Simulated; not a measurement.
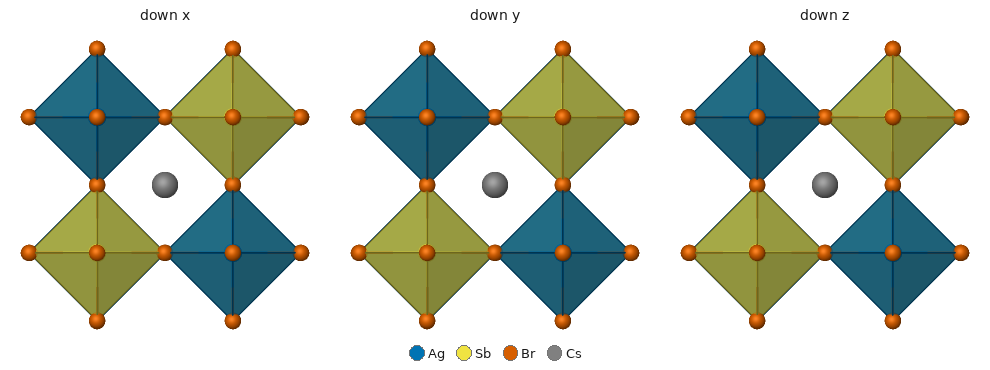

Blocks of 2 × 2 × 2 octahedra, seen down the three pseudocubic axes x, y and z (centre-to-centre directions).

Cs2AgSbBr6: the input geometry of an electronic-structure calculation (not necessarily at equilibrium).

> Which atoms centre the octahedra, which link them, and which fill the cavities?

Ag and Sb at the centres, Br at the shared corners, Cs in the cavities: a perovskite-type framework of corner-sharing octahedra.

> How are the octahedra tilted about each axis, and what is the Glazer symbol?

The octahedra are not tilted (under 0.5° about every axis): a0a0a0.

> What are the Ag–Br–Sb angles?

Ag–Br–Sb angles along x: 180.0°; along y: 180.0°; along z: 180.0°.

> How are Ag and Sb ordered over the octahedra?

Ag and Sb are ordered in the rock-salt pattern: every octahedron is linked to six of the other kind.

The PBE single point behind this (10 atoms in its input) took 2.8 min of wall time on 2 threads of Intel Xeon at 2.5 GHz (Skylake/Cascade Lake), with a peak memory of 1.4 GiB. The host was shared, so the time is rough. The program was a development build.
